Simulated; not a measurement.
# LaC₂: what the fields show

The calculation's input:

```
crystal:
  lattice:
    - [-1.967, 1.967, 3.286]
    - [1.967, -1.967, 3.286]
    - [1.967, 1.967, -3.286]
  atoms:
    - { symbol: La, position: [0.0, 0.0, 0.0] }
    - { symbol: C, position: [0.597, 0.597, 0.0] }
    - { symbol: C, position: [0.403, 0.403, 0.0] }
hamiltonian:
  xc: r2scan
  pseudopotentials: { kind: paw }
kpoints:
  mp_grid: { grid: [6, 6, 6] }
scf:
  occupations: { method: fermi_dirac, width: 0.05 }
  n_extra_bands: 7
output:
  forces: true
  stress: true
  eigenvalues: true
  dos: { projected: true, de: 0.05, nscf_kmesh: { grid: [9, 9, 9] } }
  write_density: true
  write_potential: true
  elf: true
  volumetric_format: npy
```

Command:

```sh
dft run input.yaml --threads 2 --pin off --max-ram 5632MiB --backend cpu --events-out ev --progress --plain --runs-dir out
```

Below, planes, directions and counts refer to the conventional cell (a = 3.93 Å, b = 3.93 Å, c = 6.57 Å, α = 90.00°, β = 90.00°, γ = 90.00°).

Space group I4/mmm; not relaxed (largest force 0.8 eV/Å).

Level of theory: Kohn-Sham DFT of a periodic cell, r2SCAN, built-in PAW.

Core electrons are frozen (PAW), and the valence fields are smoothed inside the atomic spheres.

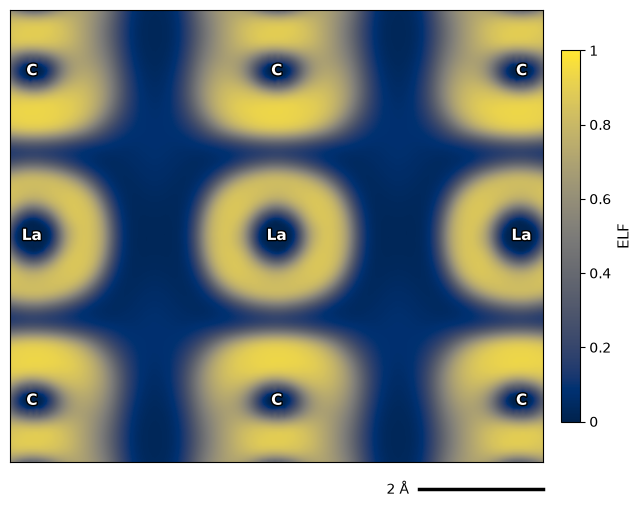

Figure 1. ELF on the (010) plane of the conventional cell.

Q: Describe what can be read from this map.

A: Atoms in the plane: La and C.
La–C (2.65 Å): the ELF is about 0.20 at the midpoint; no shared electron pair shows on this line.
The features right at La lie inside the PAW spheres, where the map follows smoothed inner orbitals and isn't to be read closely.

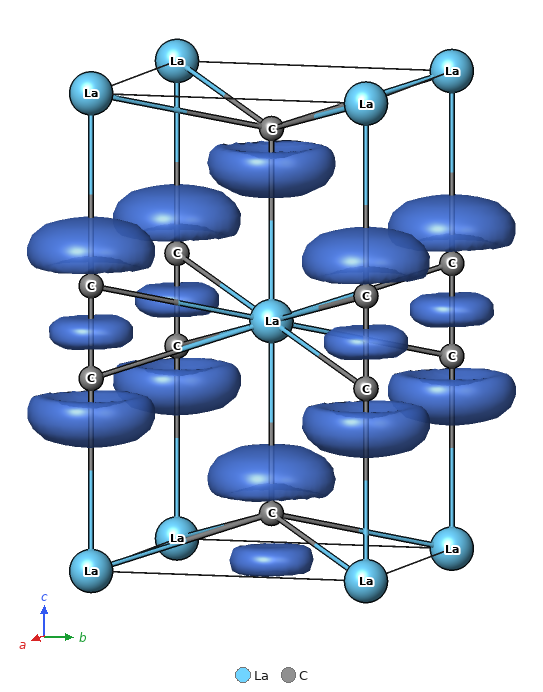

Figure 2. Isosurface of the electron localisation function at 0.8 (blue), seen slightly off an axis. Core shells and regions of very low density are left out. Sticks mark near contacts.

Q: Identify the bonds, lone pairs and shells in this picture.

A: The ELF exceeds this value in two regions between bonded C–C atoms and four lobes of the valence shell of C pointing towards La, counted in one cell of 6 atoms. Regions shared between cells count once.


C–C (1.27 Å): the ELF peaks at about 0.90 between the atoms.

Q: Does the calculation give a band gap?

A: It has no gap at the Fermi level at this level of theory.

Cost: the run behind this (3 atoms in its input) took 4.6 s of wall time on 2 threads of Arm Neoverse V2, with a peak memory of 0.48 GiB. The host was shared, and the program was a development build.
